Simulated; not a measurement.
**Single-point calculation, with input and output: MgO (part 1 of 2)**

The run: single-point calculation of MgO (slab, 24 atoms in the cell). Method and program: DFT PBE+D3(BJ), scalar-relativistic, plane waves, PAW, no spin polarisation.

The structure derives from an entry of the Crystallography Open Database. It belongs to a series of runs on one base structure; here: the slab at its places in the relaxed adsorbed structure. Figures and captions count atoms from 1; the log counts them from 0 in places.

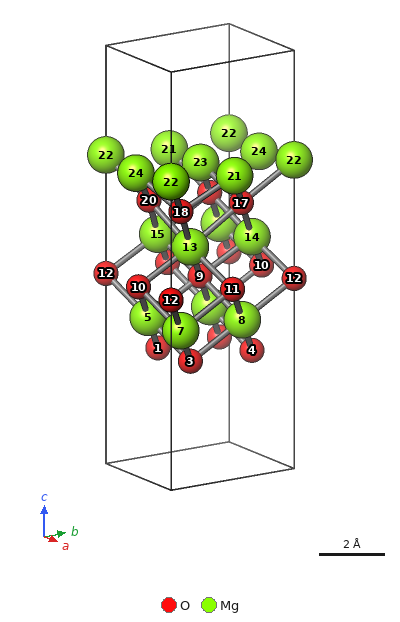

Fig. 1: The structure as given in the input (ball-and-stick view of the cell of the calculation, with the vacuum cut short, seen slightly off an axis; atoms are numbered from 1 in the order of the input). An atom can appear more than once, as a periodic image. Near neighbours in the periodic cell (some may lie outside the picture): O has 3 Mg at 2.10 Å; Mg has 6 O at 2.06 to 2.22 Å; O has 6 Mg at 2.02 to 2.22 Å; Mg has 3 O at 2.02 to 2.15 Å.

## Summary

- outcome: converged
- electrons treated: 192
- free energy: −29912.7359 eV
- work function, top face: 4.60 eV
- work function, bottom face: 10.07 eV
- Fermi energy: −2.296 eV
- gap on the k-point mesh: none (metallic)
- work function (upper face): 4.60 eV
- largest force (length of the vector): 2.418 eV/Å
- hardware: 4 threads of Intel Xeon (Granite Rapids), 32 GiB of memory available, shared host
- wall time: 16 s (CPU time 57 s)
- peak memory: 1.9 GiB

## The input
```yaml
crystal:
  lattice:
    - [5.9506164682, 0.0, 0.0]
    - [-2.9753082341, 5.1533850297, 0.0]
    - [0.0, 0.0, 25.7430225009]
  atoms:
    - { symbol: O, position: [0.1666666667, 0.3333333333, 0.3107638196] }
    - { symbol: O, position: [0.1666666667, 0.8333333333, 0.3107638196] }
    - { symbol: O, position: [0.6666666667, 0.3333333333, 0.3107638196] }
    - { symbol: O, position: [0.6666666667, 0.8333333333, 0.3107638196] }
    - { symbol: Mg, position: [0.3333333333, 0.1666666667, 0.3579480421] }
    - { symbol: Mg, position: [0.3333333333, 0.6666666667, 0.3579480421] }
    - { symbol: Mg, position: [0.8333333333, 0.1666666667, 0.3579480421] }
    - { symbol: Mg, position: [0.8333333333, 0.6666666667, 0.3579480421] }
    - { symbol: O, position: [0.5, 0.5, 0.4051322645] }
    - { symbol: O, position: [0.5, 0.0, 0.4051322645] }
    - { symbol: O, position: [0.0, 0.5, 0.4051322645] }
    - { symbol: O, position: [0.0, 0.0, 0.4051322645] }
    - { symbol: Mg, position: [0.6665256718, 0.3333724877, 0.4505543593] }
    - { symbol: Mg, position: [0.6670831144, 0.8333093304, 0.449766803] }
    - { symbol: Mg, position: [0.1666620762, 0.3327289507, 0.4497734001] }
    - { symbol: Mg, position: [0.1662254292, 0.8335803039, 0.4498882691] }
    - { symbol: O, position: [0.8300486168, 0.6614438186, 0.5012464943] }
    - { symbol: O, position: [0.8299740889, 0.1697324515, 0.5032847729] }
    - { symbol: O, position: [0.3333065234, 0.6664529541, 0.4974124673] }
    - { symbol: O, position: [0.338573649, 0.1700570185, 0.5012644176] }
    - { symbol: Mg, position: [0.0162152834, 0.507229053, 0.5443586086] }
    - { symbol: Mg, position: [0.0010228615, -0.0010946229, 0.5501410868] }
    - { symbol: Mg, position: [0.4927691085, 0.5077986206, 0.5434219308] }
    - { symbol: Mg, position: [0.491552424, -0.0164009164, 0.5443382824] }
basis:
  ecutwfc: 420
kpoints:
  mp_grid: { grid: [3, 3, 1] }
hamiltonian:
  xc: pbe
  dispersion: d3bj
scf:
  occupations: { method: gaussian, width: 0.05 }
output:
  forces: true
  eigenvalues: true
  write_density: true
  volumetric_format: npy
efield:
  axis: 3
  dipole_correction: true
  ramp_width: 0.04
```

Command:
```bash
dft run input.yaml --threads 4 --pin off --max-ram 10240MiB --backend cpu --events-out ev --progress --plain --runs-dir out
```

## Log
```
Engine: dft, x86_64-unknown-linux-gnu
Pseudopotentials: kind: paw
Pseudopotential: O, paw, valence charge 6, recommended cutoff 420 eV (normal), O.paw
Pseudopotential: Mg, paw, valence charge 10, recommended cutoff 420 eV (normal), Mg.paw
Functional definition: PBE
  parameter kappa = 0.804
  parameter beta = 0.06672455060314922
  exchange = pbe_x(kappa = kappa, mu = beta*pi^2/3)
  correlation = pbe_c(beta = beta)
Crystal: 24 atoms, lattice volume = 789.431 Å³
Basis set: ecut = 420 eV, 15375 PW (Γ), exchange–correlation on 80×80×360 points (8 copies of the dense FFT grid, shifted against one another)
Bands: 120, of which v1, the nominal top of the filled ones, is band 96 counted from 1 (95 counted from 0)
Symmetry: 1 space group operations
Space group: P1 (ITA 1), of the structure as read, at distance tolerance 9.2e-5 Å
k-points: 5 of 9 (time reversal used)
Non-local potential: O, projectors of the file, l = 0: 2, l = 1: 2, l = 2: 1
Non-local potential: Mg, projectors of the file, l = 0: 3, l = 1: 2, l = 2: 1
PAW form: soft (Blöchl's): semilocal exchange-correlation on the pseudo side does not see the compensation charge
PAW one-centre angular grid: O, 110 points (default); XC on 64 Gauss nodes
PAW one-centre angular grid: Mg, 110 points (default); XC on 64 Gauss nodes
Initial density: superposition of atomic densities (neutral atoms: chi_scale 0, normalization atom), corrected by the library's trained network
Initial wavefunctions: pseudopotential atomic-orbital guess
Functional: x = pbe(κ = 0.804, μ = 0.2195149727645171), c = pbe(β = 0.06672455060314922)
SCF iter   1: F=—  HF=-29913.601781 eV  |F-HF|=—  |Δ(HF+E_count)|=         —  Δρ=1.88e-2  dr2=3.77e1  ethr=1.77e-3  p=0.786 e·Å  D=1.80e-1 V/Å  ΔV_dip=-4.64 eV  dr2_dipole=1.47e1  V_vac-E_F(+/−)=5.08/9.72 eV  ⟨swp⟩=10.0  Hψ=3083  notcnv=0  defer=61
efield: sawtooth ramp at fractional position 0.9105 (placed from the atoms, in the widest stretch of the axis that holds none; the zero of the levels goes with the place), width 0.0400; the density the first Hamiltonian is built on has a dipole p = 0.786 e·Å; the dipole correction subtracts the counter field D = 1.80e-1 V/Å, which shifts the + side's vacuum level by -4.64 eV against the − side's; the planar-averaged density in the ramp window peaks in size at 4.4e-6 e/Å³
preconditioner: auto → LDOS  [insulator: Δε(μ)=0.177 eV  Ē_g=12.896 eV  σ=0.050 eV  W_gap=0.53  n_scr=124 (ndim 8)  ℏωp=12.9 eV  f_vac=0.633  D(μ)=5.97/eV (n_scr^D=8)  ε∞_Penn≈2.0  β→1.0]
SCF iter   2: F=—  HF=-29913.169013 eV  |F-HF|=—  |Δ(HF+E_count)|=   4.33e-1  Δρ=1.52e-2  dr2=9.30e0  ethr=1.77e-3  p=0.945 e·Å  D=2.17e-1 V/Å  ΔV_dip=-5.57 eV  dr2_dipole=3.15e0  V_vac-E_F(+/−)=4.34/9.91 eV  ⟨swp⟩=2.6  Hψ=846  notcnv=0  defer=76
SCF iter   3: F=—  HF=-29913.619303 eV  |F-HF|=—  |Δ(HF+E_count)|=   4.50e-1  Δρ=1.30e-2  dr2=1.07e1  ethr=1.77e-3  p=1.102 e·Å  D=2.53e-1 V/Å  ΔV_dip=-6.50 eV  dr2_dipole=4.07e0  V_vac-E_F(+/−)=3.46/9.97 eV  ⟨swp⟩=2.0  Hψ=727  notcnv=0  defer=76
SCF iter   4: F=—  HF=-29913.197282 eV  |F-HF|=—  |Δ(HF+E_count)|=   4.22e-1  Δρ=1.16e-2  dr2=9.38e0  ethr=1.77e-3  p=1.029 e·Å  D=2.36e-1 V/Å  ΔV_dip=-6.07 eV  dr2_dipole=3.57e0  V_vac-E_F(+/−)=3.94/10.01 eV  ⟨swp⟩=2.0  Hψ=558  notcnv=0  defer=76
SCF iter   5: F=—  HF=-29912.983029 eV  |F-HF|=—  |Δ(HF+E_count)|=   2.14e-1  Δρ=1.09e-2  dr2=8.65e0  ethr=1.77e-3  p=0.983 e·Å  D=2.25e-1 V/Å  ΔV_dip=-5.80 eV  dr2_dipole=3.29e0  V_vac-E_F(+/−)=4.25/10.05 eV  ⟨swp⟩=1.6  Hψ=693  notcnv=0  defer=76
SCF iter   6: F=—  HF=-29912.808698 eV  |F-HF|=—  |Δ(HF+E_count)|=   1.74e-1  Δρ=1.05e-2  dr2=7.77e0  ethr=1.77e-3  p=0.944 e·Å  D=2.16e-1 V/Å  ΔV_dip=-5.57 eV  dr2_dipole=2.95e0  V_vac-E_F(+/−)=4.48/10.06 eV  ⟨swp⟩=1.0  Hψ=524  notcnv=0  defer=76
SCF iter   7: F=—  HF=-29912.824849 eV  |F-HF|=—  |Δ(HF+E_count)|=   1.62e-2  Δρ=7.81e-3  dr2=5.91e0  ethr=1.77e-3  p=0.890 e·Å  D=2.04e-1 V/Å  ΔV_dip=-5.25 eV  dr2_dipole=2.30e0  V_vac-E_F(+/−)=4.71/9.97 eV  ⟨swp⟩=1.0  Hψ=524  notcnv=0  defer=76
SCF iter   8: F=—  HF=-29912.775351 eV  |F-HF|=—  |Δ(HF+E_count)|=   4.95e-2  Δρ=5.78e-3  dr2=3.16e0  ethr=1.77e-3  p=0.908 e·Å  D=2.08e-1 V/Å  ΔV_dip=-5.36 eV  dr2_dipole=1.22e0  V_vac-E_F(+/−)=4.65/10.01 eV  ⟨swp⟩=1.4  Hψ=692  notcnv=0  defer=76
SCF iter   9: F=—  HF=-29912.784739 eV  |F-HF|=—  |Δ(HF+E_count)|=   9.39e-3  Δρ=9.17e-3  dr2=6.57e0  ethr=1.65e-3  p=0.950 e·Å  D=2.18e-1 V/Å  ΔV_dip=-5.61 eV  dr2_dipole=2.53e0  V_vac-E_F(+/−)=4.50/10.11 eV  ⟨swp⟩=1.6  Hψ=613  notcnv=0  defer=76
SCF iter  10: F=—  HF=-29912.741773 eV  |F-HF|=—  |Δ(HF+E_count)|=   4.30e-2  Δρ=3.03e-3  dr2=6.28e-1  ethr=1.65e-3  p=0.935 e·Å  D=2.14e-1 V/Å  ΔV_dip=-5.52 eV  dr2_dipole=2.42e-1  V_vac-E_F(+/−)=4.56/10.08 eV  ⟨swp⟩=1.4  Hψ=559  notcnv=0  defer=76
SCF iter  11: F=—  HF=-29912.737134 eV  |F-HF|=—  |Δ(HF+E_count)|=   4.64e-3  Δρ=1.82e-3  dr2=2.14e-1  ethr=3.27e-4  p=0.934 e·Å  D=2.14e-1 V/Å  ΔV_dip=-5.51 eV  dr2_dipole=8.33e-2  V_vac-E_F(+/−)=4.57/10.08 eV  ⟨swp⟩=1.8  Hψ=791  notcnv=0  defer=76
SCF iter  12: F=—  HF=-29912.748481 eV  |F-HF|=—  |Δ(HF+E_count)|=   1.13e-2  Δρ=4.37e-3  dr2=1.65e0  ethr=1.11e-4  p=0.918 e·Å  D=2.10e-1 V/Å  ΔV_dip=-5.42 eV  dr2_dipole=6.34e-1  V_vac-E_F(+/−)=4.63/10.04 eV  ⟨swp⟩=1.6  Hψ=531  notcnv=0  defer=76  recentre
SCF iter  13: F=—  HF=-29912.737032 eV  |F-HF|=—  |Δ(HF+E_count)|=   1.14e-2  Δρ=1.59e-3  dr2=1.98e-1  ethr=1.11e-4  p=0.931 e·Å  D=2.13e-1 V/Å  ΔV_dip=-5.50 eV  dr2_dipole=7.64e-2  V_vac-E_F(+/−)=4.58/10.08 eV  ⟨swp⟩=1.4  Hψ=526  notcnv=0  defer=76
SCF iter  14: F=—  HF=-29912.735941 eV  |F-HF|=—  |Δ(HF+E_count)|=   1.09e-3  Δρ=7.12e-5  dr2=9.39e-5  ethr=1.03e-4  p=0.928 e·Å  D=2.13e-1 V/Å  ΔV_dip=-5.47 eV  dr2_dipole=1.77e-5  V_vac-E_F(+/−)=4.60/10.07 eV  ⟨swp⟩=1.2  Hψ=526  notcnv=0  defer=76
SCF iter  15: F=—  HF=-29912.735867 eV  |F-HF|=—  |Δ(HF+E_count)|=   7.36e-5  Δρ=1.42e-4  dr2=1.56e-3  ethr=4.89e-8  p=0.927 e·Å  D=2.13e-1 V/Å  ΔV_dip=-5.47 eV  dr2_dipole=6.09e-4  V_vac-E_F(+/−)=4.60/10.07 eV  ⟨swp⟩=2.6  Hψ=803  notcnv=0  defer=76
SCF iter  16: F=—  HF=-29912.735860 eV  |F-HF|=—  |Δ(HF+E_count)|=   7.47e-6  Δρ=5.11e-5  dr2=3.54e-5  ethr=4.89e-8  p=0.928 e·Å  D=2.13e-1 V/Å  ΔV_dip=-5.47 eV  dr2_dipole=2.91e-6  V_vac-E_F(+/−)=4.60/10.07 eV  ⟨swp⟩=1.4  Hψ=557  notcnv=0  defer=76
SCF iter  17: F=—  HF=-29912.735862 eV  |F-HF|=—  |Δ(HF+E_count)|=   2.32e-6  Δρ=3.83e-5  dr2=1.19e-4  ethr=1.84e-8  p=0.928 e·Å  D=2.13e-1 V/Å  ΔV_dip=-5.47 eV  dr2_dipole=4.52e-5  V_vac-E_F(+/−)=4.60/10.07 eV  ⟨swp⟩=2.0  Hψ=686  notcnv=0  defer=76  recentre
SCF iter  18: F=—  HF=-29912.735869 eV  |F-HF|=—  |Δ(HF+E_count)|=   6.93e-6  Δρ=8.48e-5  dr2=4.64e-4  ethr=1.84e-8  p=0.928 e·Å  D=2.13e-1 V/Å  ΔV_dip=-5.47 eV  dr2_dipole=1.73e-4  V_vac-E_F(+/−)=4.60/10.07 eV  ⟨swp⟩=2.0  Hψ=674  notcnv=0  defer=76
SCF iter  19: F=—  HF=-29912.735865 eV  |F-HF|=—  |Δ(HF+E_count)|=   3.93e-6  Δρ=1.53e-5  dr2=1.81e-6  ethr=1.84e-8  p=0.928 e·Å  D=2.13e-1 V/Å  ΔV_dip=-5.47 eV  dr2_dipole=1.75e-8  V_vac-E_F(+/−)=4.60/10.07 eV  ⟨swp⟩=1.0  Hψ=524  notcnv=0  defer=76
SCF iter  20: F=—  HF=-29912.735865 eV  |F-HF|=—  |Δ(HF+E_count)|=   1.12e-7  Δρ=1.22e-5  dr2=9.20e-7  ethr=9.41e-10  p=0.928 e·Å  D=2.13e-1 V/Å  ΔV_dip=-5.47 eV  dr2_dipole=7.26e-8  V_vac-E_F(+/−)=4.60/10.07 eV  ⟨swp⟩=2.8  Hψ=920  notcnv=0  defer=76
SCF iter  21: F=—  HF=-29912.735865 eV  |F-HF|=—  |Δ(HF+E_count)|=   1.97e-7  Δρ=6.72e-6  dr2=3.84e-7  ethr=4.79e-10  p=0.928 e·Å  D=2.13e-1 V/Å  ΔV_dip=-5.47 eV  dr2_dipole=2.99e-8  V_vac-E_F(+/−)=4.60/10.07 eV  ⟨swp⟩=2.0  Hψ=665  notcnv=0  defer=76
SCF iter  22: F=—  HF=-29912.735866 eV  |F-HF|=—  |Δ(HF+E_count)|=   4.56e-7  Δρ=5.03e-6  dr2=1.65e-7  ethr=2.00e-10  p=0.928 e·Å  D=2.13e-1 V/Å  ΔV_dip=-5.47 eV  dr2_dipole=1.25e-8  V_vac-E_F(+/−)=4.60/10.07 eV  ⟨swp⟩=2.0  Hψ=754  notcnv=0  defer=76
SCF iter  23: F=-29912.735866 eV  HF=-29912.735866 eV  |F-HF|=2.56e-7  |Δ(HF+E_count)|=   2.79e-7  Δρ=2.40e-6  dr2=4.33e-8  ethr=5.21e-11  p=0.928 e·Å  D=2.13e-1 V/Å  ΔV_dip=-5.47 eV  dr2_dipole=1.29e-9  V_vac-E_F(+/−)=4.60/10.07 eV  ⟨swp⟩=24.2  Hψ=3717  notcnv=0
SCF 1 converged in 23 iterations: F = -29912.735866 eV  dr2 = 4.33e-8
  greatest PAW one-centre occupation: 1.000 electrons in one spin orbital (limit 2), on the Mg atom at site 12 (counted from 0), in its partial waves of l = 0
```

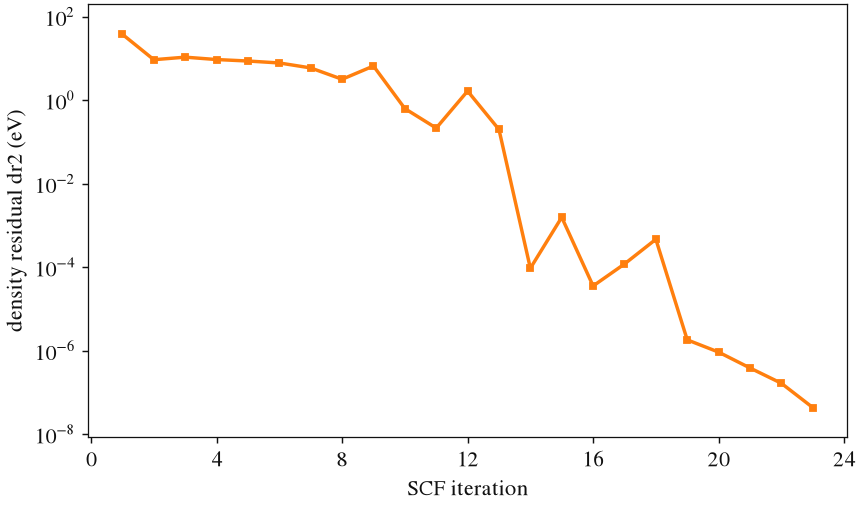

Fig. 2: Convergence of the self-consistent field: density residual dr2 against the SCF iteration. The residual falls unevenly and jumps up by a factor of two or more 5 times on the way down.

```
SCF converged after 23 iterations
Free energy (F): -29912.735866 eV
Harris-Foulkes:  -29912.735866 eV  (|F-HF|=2.56e-7)
Internal energy: -29912.699153 eV  (E = F + TS)
E sigma→0 (E₀):  -29912.717510 eV
Entropy (-TS):   -0.036714 eV (-1.530 meV/atom)
Fermi energy:    -2.295651 eV
Dipole field:    D = 0.212670 V/Å  (p = 0.927810 e·Å, saw-weighted, corrected)
Work function:   Φ+ = 4.5978 eV   Φ− = 10.0726 eV
Levels:          The Fermi level and band energies are counted from a zero that moves with the ramp; work functions are not
--- Per-component energies (eV) ---
  E_band       = -5864.190510
  E_kinetic    = 3034.696170
  E_local      = -260750.841227  (includes V_loc(G=0)·N_el)
  E_nonlocal   = 1718.847632
  E_hartree    = 126240.065869
  E_xc         = -1246.331548
  E_vxc        = -1595.862347  (∫ρ·V_xc dr)
  E_paw        = -5396.855584  (= ΣΔE_a)
  E_vpaw       = -747.609227  (= ΣTr[D̂ρ^β])
  E_aug_tail   = 0.029277  (compensation charges beyond the density's cutoff)
  E_efield     = 0.098659  (sawtooth field / dipole correction)
  E_vefield    = -3.603451  (∫n·V_field dr)
  E_ewald      = 106492.583369
  E_disp       = -4.991769  (pairwise vdW)
  E_smearing   = -0.036714  (= −TS)
  E_closure    = -0.000000  (closes the sum)
  Σ components = -29912.735866   (vs F -29912.735866, Δ=0.00e0)
```
